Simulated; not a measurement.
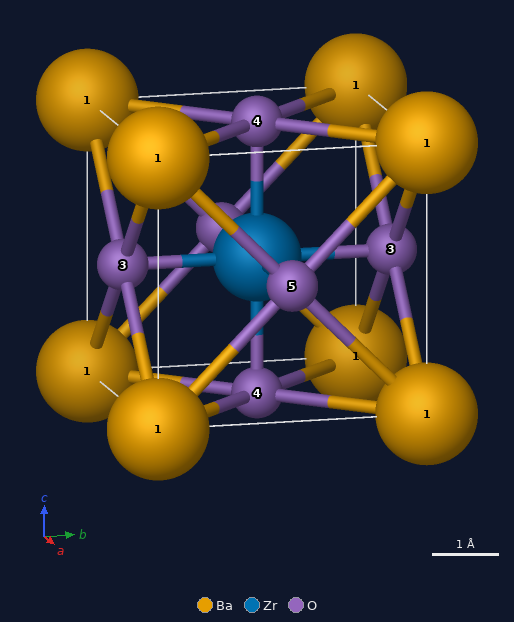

*The structure as given in the input (ball-and-stick view of the cell of the calculation, seen slightly off an axis; atoms are numbered from 1 in the order of the input).*

## BaZrO₃: geometry relaxation

The run: geometry relaxation of BaZrO₃ (Pm-3m, 5 atoms in the cell). Method and program: DFT PBE, scalar-relativistic, plane waves, PAW, no spin polarisation.

The structure derives from a Materials Project entry. Figures and captions count atoms from 1; the log counts them from 0 in places.

Input
```yaml
crystal:
  lattice:
    - [4.21238715, 0.0, 0.0]
    - [0.0, 4.21238715, 0.0]
    - [0.0, 0.0, 4.21238715]
  atoms:
    - { symbol: Ba, position: [0.0, 0.0, 0.0] }
    - { symbol: Zr, position: [0.5, 0.5, 0.5] }
    - { symbol: O, position: [0.5, 0.0, 0.5] }
    - { symbol: O, position: [0.5, 0.5, 0.0] }
    - { symbol: O, position: [0.0, 0.5, 0.5] }
basis:
  ecutwfc: 420
kpoints:
  mp_grid: { grid: [6, 6, 6] }
hamiltonian:
  xc: pbe
scf:
  occupations: { method: gaussian, width: 0.02 }
output:
  forces: true
  stress: true
  eigenvalues: true
  write_density: true
  write_potential: true
  elf: true
  volumetric_format: npy
relax:
  adjacent_minimum: "off"
  f_tol: 0.005
  max_steps: 80
  cell: { stress_tol: 0.05 }
```

Machine: 8 threads of Arm Neoverse V1, 24 GiB of memory available, shared host.

Launch command:
```bash
dft run input.yaml --threads 8 --pin off --max-ram 14336MiB --backend cpu --events-out ev --progress --plain --runs-dir out
```

What the program printed
```
Engine: dft, aarch64-unknown-linux-gnu
Pseudopotentials: kind: paw
Pseudopotential: Ba, paw, valence charge 10, recommended cutoff 420 eV (normal), Ba.paw
Pseudopotential: Zr, paw, valence charge 12, recommended cutoff 420 eV (normal), Zr.paw
Pseudopotential: O, paw, valence charge 6, recommended cutoff 420 eV (normal), O.paw
Functional definition: PBE
  parameter kappa = 0.804
  parameter beta = 0.06672455060314922
  exchange = pbe_x(kappa = kappa, mu = beta*pi^2/3)
  correlation = pbe_c(beta = beta)
Crystal: 5 atoms, lattice volume = 74.745 Å³
Basis set: ecut = 420 eV, 1419 PW (Γ), exchange–correlation on 60×60×60 points (8 copies of the dense FFT grid, shifted against one another)
Bands: 25, of which v1, the nominal top of the filled ones, is band 20 counted from 1 (19 counted from 0)
Symmetry: 48 space group operations
Space group: Pm-3m (ITA 221), of the structure as read, at distance tolerance 4.2e-5 Å
k-points: 20 of 216
Non-local potential: Ba, projectors of the file, l = 0: 3, l = 1: 2, l = 2: 2, l = 3: 2
Non-local potential: Zr, projectors of the file, l = 0: 3, l = 1: 2, l = 2: 2, l = 3: 2
Non-local potential: O, projectors of the file, l = 0: 2, l = 1: 2, l = 2: 1
PAW form: soft (Blöchl's): semilocal exchange-correlation on the pseudo side does not see the compensation charge
PAW one-centre angular grid: Ba, 194 points (default); XC on 64 Gauss nodes
PAW one-centre angular grid: Zr, 590 points (default); XC on 64 Gauss nodes
PAW one-centre angular grid: O, 110 points (default); XC on 64 Gauss nodes
Initial density: superposition of atomic densities (neutral atoms: chi_scale 0, normalization atom), corrected by the library's trained network
Initial wavefunctions: pseudopotential atomic-orbital guess
Functional: x = pbe(κ = 0.804, μ = 0.2195149727645171), c = pbe(β = 0.06672455060314922)
SCF iter   1: F=—  HF=-11844.690509 eV  |F-HF|=—  |Δ(HF+E_count)|=         —  Δρ=7.86e-4  dr2=1.92e-4  ethr=1.77e-3  ⟨swp⟩=7.9  Hψ=2713  notcnv=0
preconditioner: auto → Resta (q_TF=auto, 2.458 Å⁻¹)  ε∞=3.7  [insulator: Δε(μ)=3.193 eV  Ē_g=16.073 eV  σ=0.020 eV  W_gap=1.00  n_scr=18 (ndim 8)  ℏωp=26.5 eV  f_vac=0.000  D(μ)=0.00/eV (n_scr^D=0)  ε∞_Penn≈3.7]
SCF iter   2: F=—  HF=-11844.690556 eV  |F-HF|=—  |Δ(HF+E_count)|=   4.74e-5  Δρ=4.37e-4  dr2=6.96e-5  ethr=4.79e-7  ⟨swp⟩=2.9  Hψ=1144  notcnv=0  defer=6
SCF iter   3: F=—  HF=-11844.690622 eV  |F-HF|=—  |Δ(HF+E_count)|=   6.64e-5  Δρ=3.39e-4  dr2=6.28e-5  ethr=1.74e-7  ⟨swp⟩=2.0  Hψ=780  notcnv=0  defer=9
SCF iter   4: F=—  HF=-11844.690611 eV  |F-HF|=—  |Δ(HF+E_count)|=   1.11e-5  Δρ=8.87e-5  dr2=1.86e-6  ethr=1.57e-7  ⟨swp⟩=2.0  Hψ=702  notcnv=0  defer=9
iter 5 did not close the SCF: its close was put off for the readings that it lacked (scf_convergence_deferred on its scf_iter line)
SCF iter   5: F=-11844.690617 eV  HF=-11844.690617 eV  |F-HF|=1.95e-8  |Δ(HF+E_count)|=   5.72e-6  Δρ=8.32e-6  dr2=3.25e-8  ethr=4.66e-9  ⟨swp⟩=2.1  Hψ=828  notcnv=0  defer=9
SCF iter   6: F=-11844.690617 eV  HF=-11844.690617 eV  |F-HF|=2.51e-10  |Δ(HF+E_count)|=   3.16e-8  Δρ=1.75e-6  dr2=2.25e-9  ethr=8.13e-11  ⟨swp⟩=10.3  Hψ=3646  notcnv=0
SCF 1 converged in 6 iterations: F = -11844.690617 eV  dr2 = 2.25e-9
  greatest PAW one-centre occupation: 0.995 electrons in one spin orbital (limit 2), on the Zr atom at site 1 (counted from 0), in its partial waves of l = 0
relax step   1: F+E_penalty+E_count = -11844.69061710 eV  Δ(F+E_penalty+E_count) = +0.000e0 eV  max|allowed force component| = 2.374e-29 eV/Å  Δτ_max = 0.0000 Å  P = +1.616 GPa  Ω = 74.745 Å³  (6 SCF iters, dr2 threshold 1.00e-7 eV, accepted)
Crystal: 5 atoms, lattice volume = 75.917 Å³
Basis set: ecut = 420 eV, 1503 PW (Γ), exchange–correlation on 60×60×60 points (8 copies of the dense FFT grid, shifted against one another)
Initial density: handed on by an earlier stage of this run
Initial wavefunctions: those handed on with the density
iter 1 solved again at ethr=2.95e-6 eV; its pass at ethr=3.10e-3 eV (dr2=1.18e-3 eV) is discarded
SCF iter   1: F=—  HF=-11844.690182 eV  |F-HF|=—  |Δ(HF+E_count)|=         —  Δρ=1.47e-3  dr2=1.17e-3  ethr=2.95e-6  ⟨swp⟩=1.1  Hψ=3030  notcnv=0
preconditioner: auto → Resta (q_TF=auto, 2.452 Å⁻¹)  ε∞=3.7  [insulator: Δε(μ)=3.168 eV  Ē_g=16.006 eV  σ=0.020 eV  W_gap=1.00  n_scr=18 (ndim 8)  ℏωp=26.3 eV  f_vac=0.001  D(μ)=0.00/eV (n_scr^D=0)  ε∞_Penn≈3.7]
SCF iter   2: F=—  HF=-11844.689922 eV  |F-HF|=—  |Δ(HF+E_count)|=   2.60e-4  Δρ=5.64e-4  dr2=2.00e-4  ethr=2.92e-6  ⟨swp⟩=2.0  Hψ=794  notcnv=0
SCF iter   3: F=—  HF=-11844.689864 eV  |F-HF|=—  |Δ(HF+E_count)|=   5.80e-5  Δρ=2.88e-4  dr2=4.67e-5  ethr=5.01e-7  ⟨swp⟩=2.7  Hψ=904  notcnv=0
SCF iter   4: F=—  HF=-11844.689869 eV  |F-HF|=—  |Δ(HF+E_count)|=   4.62e-6  Δρ=5.90e-5  dr2=1.87e-6  ethr=1.17e-7  ⟨swp⟩=2.0  Hψ=805  notcnv=0
SCF iter   5: F=-11844.689871 eV  HF=-11844.689871 eV  |F-HF|=7.92e-8  |Δ(HF+E_count)|=   2.51e-6  Δρ=8.63e-6  dr2=3.86e-8  ethr=1.25e-9  ⟨swp⟩=11.8  Hψ=4158  notcnv=0
SCF 2 converged in 5 iterations: F = -11844.689871 eV  dr2 = 3.86e-8
  Residual-converged pass: ⟨swp⟩=1.1  Hψ=581  notcnv=0  max |occ|·‖R‖ = 7.0e-9 eV (tolerance 1.0e-8 eV)  dr2=3.86e-8  dr2_onsite=1.01e-9  max |Δocc| = 0.0e0
relax step   2: F+E_penalty+E_count = -11844.68987109 eV  Δ(F+E_penalty+E_count) = +7.460e-4 eV  max|allowed force component| = 5.180e-30 eV/Å  Δτ_max = 0.0000 Å  P = -0.828 GPa  Ω = 75.917 Å³  energy of the carried Pulay correction = -3.510e-3 eV  (5 SCF iters, dr2 threshold 5.00e-7 eV, accepted)
Crystal: 5 atoms, lattice volume = 75.516 Å³
iter 1 solved again at ethr=4.09e-7 eV; its pass at ethr=3.10e-3 eV (dr2=1.64e-4 eV) is discarded
SCF iter   1: F=—  HF=-11844.692193 eV  |F-HF|=—  |Δ(HF+E_count)|=         —  Δρ=4.92e-4  dr2=1.27e-4  ethr=4.09e-7  ⟨swp⟩=2.0  Hψ=2990  notcnv=0
preconditioner: auto → Resta (q_TF=auto, 2.454 Å⁻¹)  ε∞=3.7  [insulator: Δε(μ)=3.180 eV  Ē_g=16.033 eV  σ=0.020 eV  W_gap=1.00  n_scr=18 (ndim 8)  ℏωp=26.3 eV  f_vac=0.000  D(μ)=0.00/eV (n_scr^D=0)  ε∞_Penn≈3.7]
SCF iter   2: F=—  HF=-11844.692125 eV  |F-HF|=—  |Δ(HF+E_count)|=   6.78e-5  Δρ=1.90e-4  dr2=2.16e-5  ethr=3.17e-7  ⟨swp⟩=2.0  Hψ=786  notcnv=0
SCF iter   3: F=—  HF=-11844.692122 eV  |F-HF|=—  |Δ(HF+E_count)|=   3.05e-6  Δρ=9.69e-5  dr2=4.98e-6  ethr=5.40e-8  ⟨swp⟩=2.5  Hψ=794  notcnv=0
SCF iter   4: F=-11844.692123 eV  HF=-11844.692123 eV  |F-HF|=2.10e-7  |Δ(HF+E_count)|=   3.08e-7  Δρ=1.92e-5  dr2=1.85e-7  ethr=1.25e-9  ⟨swp⟩=9.0  Hψ=3957  notcnv=0
SCF 3 converged in 4 iterations: F = -11844.692123 eV  dr2 = 1.85e-7
relax step   3: F+E_penalty+E_count = -11844.69212284 eV  Δ(F+E_penalty+E_count) = -2.252e-3 eV  max|allowed force component| = 1.530e-29 eV/Å  Δτ_max = 0.0000 Å  P = -0.012 GPa  Ω = 75.516 Å³  energy of the carried Pulay correction = -2.315e-3 eV  (4 SCF iters, dr2 threshold 5.00e-7 eV, accepted)
Initial wavefunctions: pseudopotential atomic-orbital guess (no wavefunctions were taken with the density)
iter 1 solved again at ethr=2.90e-7 eV; its pass at ethr=3.10e-3 eV (dr2=1.16e-4 eV) is discarded
SCF iter   1: F=—  HF=-11844.694452 eV  |F-HF|=—  |Δ(HF+E_count)|=         —  Δρ=7.38e-5  dr2=8.02e-7  ethr=2.90e-7  ⟨swp⟩=3.0  Hψ=4095  notcnv=0
preconditioner: auto → Resta (q_TF=auto, 2.454 Å⁻¹)  ε∞=3.7  [insulator: Δε(μ)=3.180 eV  Ē_g=16.032 eV  σ=0.020 eV  W_gap=1.00  n_scr=18 (ndim 8)  ℏωp=26.3 eV  f_vac=0.000  D(μ)=0.00/eV (n_scr^D=0)  ε∞_Penn≈3.7]
SCF iter   2: F=—  HF=-11844.694417 eV  |F-HF|=—  |Δ(HF+E_count)|=   3.52e-5  Δρ=3.92e-5  dr2=2.41e-7  ethr=2.00e-9  ⟨swp⟩=2.5  Hψ=914  notcnv=0
SCF iter   3: F=—  HF=-11844.694417 eV  |F-HF|=—  |Δ(HF+E_count)|=   3.76e-7  Δρ=1.82e-5  dr2=5.13e-8  ethr=6.01e-10  ⟨swp⟩=2.0  Hψ=716  notcnv=0
SCF iter   4: F=—  HF=-11844.694417 eV  |F-HF|=—  |Δ(HF+E_count)|=   1.24e-7  Δρ=2.57e-6  dr2=2.87e-9  ethr=1.28e-10  ⟨swp⟩=2.0  Hψ=820  notcnv=0
SCF iter   5: F=—  HF=-11844.694417 eV  |F-HF|=—  |Δ(HF+E_count)|=   2.40e-9  Δρ=8.84e-7  dr2=5.29e-10  ethr=7.16e-12  ⟨swp⟩=2.0  Hψ=800  notcnv=0
SCF iter   6: F=-11844.694417 eV  HF=-11844.694417 eV  |F-HF|=3.64e-11  |Δ(HF+E_count)|=  7.39e-10  Δρ=2.05e-7  dr2=2.45e-11  ethr=1.00e-12  ⟨swp⟩=5.9  Hψ=2646  notcnv=0
SCF 4 converged in 6 iterations: F = -11844.694417 eV  dr2 = 2.45e-11
relax step   4: F+E_penalty+E_count = -11844.69441739 eV  Δ(F+E_penalty+E_count) = -2.295e-3 eV  max|allowed force component| = 3.708e-30 eV/Å  Δτ_max = 0.0000 Å  P = +0.043 GPa  Ω = 75.516 Å³  stress off target by 4.31e-2 GPa  SCF on the basis re-selected at this cell (its energy is not comparable with the rows above)  (6 SCF iters)
```

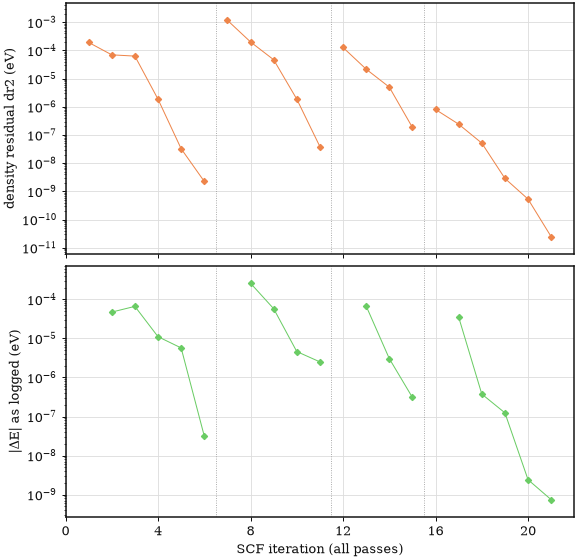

*Convergence of the self-consistent field: density residual dr2 and size of the energy change against the SCF iteration. The dotted lines part the SCF passes of the relaxation: geometry steps, rejected trials and re-solves on a re-selected basis.*

The passes take 6, 5, 4 and 6 iterations.

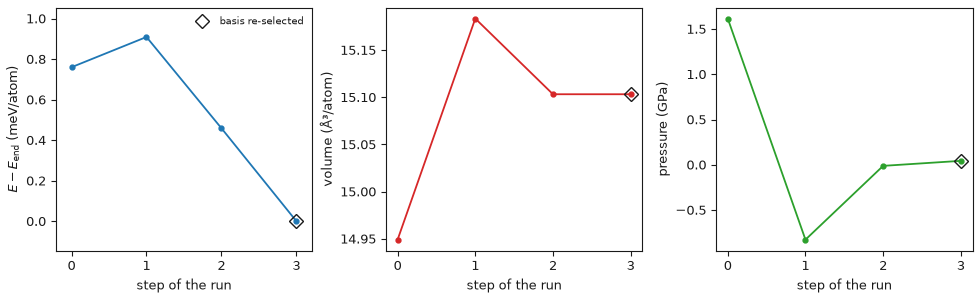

*Progress of the relaxation, step by step (the first geometry is step 0 here and step 1 in the log).*

No atom moves by more than 0.005 Å relative to the cell. After 2 geometry steps the energy has fallen by 0.3 meV per atom. All forces vanish by symmetry, so only the cell relaxes. Pressure: 1.62 GPa at the start and 0.04 GPa at the end. A last SCF at the same geometry on a re-selected plane-wave basis shifts the energy by −0.5 meV per atom.

```
basis re-selected at this cell: Δ(F+E_penalty+E_count) = -2.295e-3 eV, ΔP = +0.055 GPa vs the last step (what re-selecting the basis moved, of the pressure what is left beyond the Pulay correction that the steps carried, after the strain that the cell walked since its last selection, with what the two solves' SCF thresholds leave and, on support functions, any second-order correction that the steps lacked; it is no measure of the basis error at this ecutwfc). This SCF's stress stands 4.31e-2 GPa from its target on what of the cell is left free (relax.cell.stress_tol is 5.00e-2 GPa) and its largest allowed force component is 3.71e-30 eV/Å (relax.f_tol is 5.00e-3 eV/Å): within both
SCF converged after 6 iterations
Free energy (F): -11844.694417 eV
Harris-Foulkes:  -11844.694417 eV  (|F-HF|=3.64e-11)
Internal energy: -11844.694417 eV  (E = F + TS)
E sigma→0 (E₀):  -11844.694417 eV
Fermi energy:    11.092737 eV
--- Per-component energies (eV) ---
  E_band       = -105.235895
  E_kinetic    = 1030.835681
  E_local      = -1968.673935  (includes V_loc(G=0)·N_el)
  E_nonlocal   = 275.797220
  E_hartree    = 696.054228
  E_xc         = -555.439282
  E_vxc        = -614.607048  (∫ρ·V_xc dr)
  E_paw        = -8652.105156  (= ΣΔE_a)
  E_vpaw       = -220.703540  (= ΣTr[D̂ρ^β])
  E_aug_tail   = 0.007392  (compensation charges beyond the density's cutoff)
  E_ewald      = -2671.170565
  E_smearing   = -0.000000  (= −TS)
  E_closure    = -0.000000  (closes the sum)
  Σ components = -11844.694417   (vs F -11844.694417, Δ=0.00e0)
--- Forces (eV/Å), atoms counted from 1 ---
  atom   1  Ba    -0.00000000    -0.00000000    -0.00000000
  atom   2  Zr     0.00000000     0.00000000    -0.00000000
  atom   3  O     -0.00000000     0.00000000     0.00000000
  atom   4  O     -0.00000000     0.00000000    -0.00000000
  atom   5  O     -0.00000000     0.00000000     0.00000000
  max |Σ_I F_I| component: 4.73e-30 eV/Å
--- Stress (GPa, compression-positive) ---
        0.043143       0.000000       0.000000
        0.000000       0.043143       0.000000
       -0.000000       0.000000       0.043143
  P = ⅓ Tr σ = 0.0431 GPa (0.431 kbar)
--- Band table (eV; the first three rows and the last of 20) ---
  k-point 0: bands = ["-37.6373", "-15.7684", "-15.7684", "-15.7684", "-15.7560", "-6.7928", "-6.5014", "-6.5014", "-0.8955", "-0.8955", "-0.8955", "8.0369", "8.0369", "8.0369", "8.5414", "8.5414", "8.5414", "9.2784", "9.2784", "9.2784", "12.6829", "12.6829", "12.6829", "14.2144", "14.2144"]
  k-point 1: bands = ["-37.6366", "-15.8966", "-15.7668", "-15.7668", "-15.6701", "-6.7928", "-6.4964", "-6.3358", "-0.8794", "-0.8794", "-0.8516", "7.6017", "7.9589", "7.9589", "8.3109", "8.3109", "8.3679", "8.6599", "9.1906", "9.1906", "12.7607", "13.2571", "13.2571", "14.6131", "14.6311"]
  k-point 2: bands = ["-37.6353", "-16.0331", "-15.7637", "-15.7637", "-15.6144", "-6.8815", "-6.4863", "-5.8866", "-0.8467", "-0.8467", "-0.7647", "6.5006", "7.7709", "7.7709", "7.9523", "7.9523", "7.9968", "8.0633", "9.0799", "9.0799", "12.9338", "14.4072", "14.4072", "15.4486", "15.5644"]
  k-point 19: bands = ["-37.6294", "-15.9730", "-15.9730", "-15.9730", "-15.6406", "-5.6534", "-5.6534", "-5.6534", "-1.3427", "-1.3427", "-1.3427", "5.8688", "5.8688", "6.0451", "7.0232", "7.0232", "7.0232", "9.5026", "9.5026", "9.5026", "15.4696", "15.4696", "15.4696", "16.2849", "16.2849"]
--- Relaxed structure (3 steps of the walk, 3 accepted, 1 SCFs on fresh bases) ---
  F+E_penalty+E_count = -11844.69441739 eV   max|allowed force component| = 3.708e-30 eV/Å   (the final SCF, on the basis selected at the relaxed cell)
  cell:  # Å, volume = 75.5160 Å³
    - [4.2268117956446, -8.666684749742561e-34, 0.0]
    - [-8.666684749742561e-34, 4.2268117956446, -3.209883240645393e-35]
    - [6.419766481290786e-35, -3.209883240645393e-35, 4.2268117956446]
  atoms:
    - { symbol: Ba, position: [3.6671755337377315e-36, 4.881629769190829e-37, 4.76256562919768e-38] }
    - { symbol: Zr, position: [0.5, 0.5, 0.5] }
    - { symbol: O, position: [0.5, 4.8816297690751715e-37, 0.5] }
    - { symbol: O, position: [0.5, 0.5, 1.6668979699289822e-37] }
    - { symbol: O, position: [-1.333518375948681e-36, 0.5, 0.5] }
```

Trajectory as extended XYZ (Å, eV, eV/Å), 4 frames, from step=1 to step=4
```
5
Lattice="4.2124 0.0000 0.0000 0.0000 4.2124 0.0000 0.0000 0.0000 4.2124" Properties=species:S:1:pos:R:3:forces:R:3 step=1 energy=-11844.69062 pressure_GPa=1.62
Ba    0.0000    0.0000    0.0000    0.0000   0.0000   0.0000
Zr    2.1062    2.1062    2.1062    0.0000   0.0000   0.0000
O     2.1062    0.0000    2.1062    0.0000   0.0000   0.0000
O     2.1062    2.1062    0.0000    0.0000   0.0000   0.0000
O     0.0000    2.1062    2.1062    0.0000   0.0000   0.0000
5
Lattice="4.2343 0.0000 0.0000 0.0000 4.2343 0.0000 0.0000 0.0000 4.2343" Properties=species:S:1:pos:R:3:forces:R:3 step=2 energy=-11844.68987 pressure_GPa=-0.83
Ba    0.0000    0.0000    0.0000    0.0000   0.0000   0.0000
Zr    2.1171    2.1171    2.1171    0.0000   0.0000   0.0000
O     2.1171    0.0000    2.1171    0.0000   0.0000   0.0000
O     2.1171    2.1171    0.0000    0.0000   0.0000   0.0000
O     0.0000    2.1171    2.1171    0.0000   0.0000   0.0000
5
Lattice="4.2268 0.0000 0.0000 0.0000 4.2268 0.0000 0.0000 0.0000 4.2268" Properties=species:S:1:pos:R:3:forces:R:3 step=3 energy=-11844.69212 pressure_GPa=-0.01
Ba    0.0000    0.0000    0.0000    0.0000   0.0000   0.0000
Zr    2.1134    2.1134    2.1134    0.0000   0.0000   0.0000
O     2.1134    0.0000    2.1134    0.0000   0.0000   0.0000
O     2.1134    2.1134    0.0000    0.0000   0.0000   0.0000
O     0.0000    2.1134    2.1134    0.0000   0.0000   0.0000
5
Lattice="4.2268 0.0000 0.0000 0.0000 4.2268 0.0000 0.0000 0.0000 4.2268" Properties=species:S:1:pos:R:3:forces:R:3 step=4 energy=-11844.69442 pressure_GPa=0.04
Ba    0.0000    0.0000    0.0000    0.0000   0.0000   0.0000
Zr    2.1134    2.1134    2.1134    0.0000   0.0000   0.0000
O     2.1134    0.0000    2.1134    0.0000   0.0000   0.0000
O     2.1134    2.1134    0.0000    0.0000   0.0000   0.0000
O     0.0000    2.1134    2.1134    0.0000   0.0000   0.0000
```

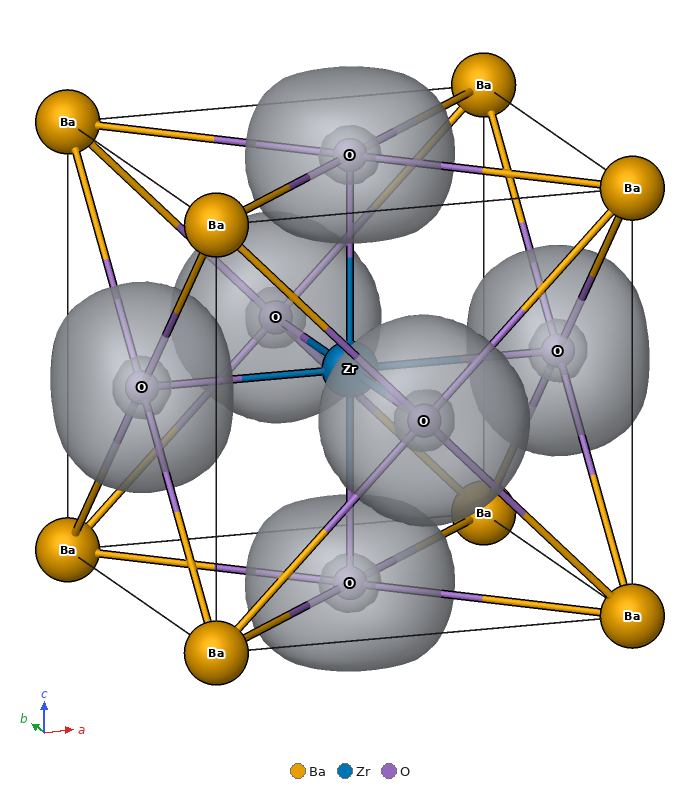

*Isosurface of the ELF at 0.6 (grey), seen slightly off an axis. Only the valence region is drawn (cores and ρ < 0.01 e/Å³ removed). Sticks mark near contacts. The outline is the cell set on symmetry axes.*

Profiles from the grid: Zr–O (2.11 Å): the ELF peaks at about 0.85 in the valence shell of O, 0.6 Å from its nucleus, and drops to about 0.20 between the two atoms. Ba–O (2.99 Å): the ELF is about 0.10 at the midpoint (ionic bonding with no shared pair). The fields are those of the smooth PAW valence density.

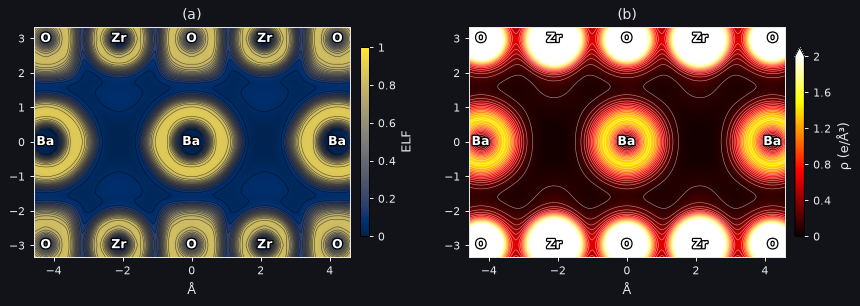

*(a) ELF; (b) valence charge density (pseudo) on the (101̄) plane of the conventional cell.*

Atoms in the plane: Ba, Zr and O. Zr–O (2.11 Å): the density is about 0.65 e/Å³ at the midpoint; the ELF peaks at about 0.85 in the valence shell of O, 0.6 Å from its nucleus, and drops to about 0.20 between the two atoms. Away from the nuclei the density in this plane falls to 0.03 e/Å³ at its lowest. The strong features right at Ba and Zr lie inside the PAW spheres (semicore, d or f shells) and say nothing about bonding.

Results in brief

- outcome: converged
- space group (tolerance 0.01 Å): Pm-3m (221)
- electrons treated: 40
- free energy: −11844.6944 eV
- Fermi energy: 11.093 eV
- gap on the k-point mesh: 3.18 eV
- pressure: 0.04 GPa
- final volume: 75.52 Å³
- largest force (length of the vector) at the end: under 0.001 eV/Å
- final cell: a = 4.227 Å, b = 4.227 Å, c = 4.227 Å, α = 90.00°, β = 90.00°, γ = 90.00°
- wall time: 2.3 s (CPU time 15 s)
- peak memory: 0.47 GiB
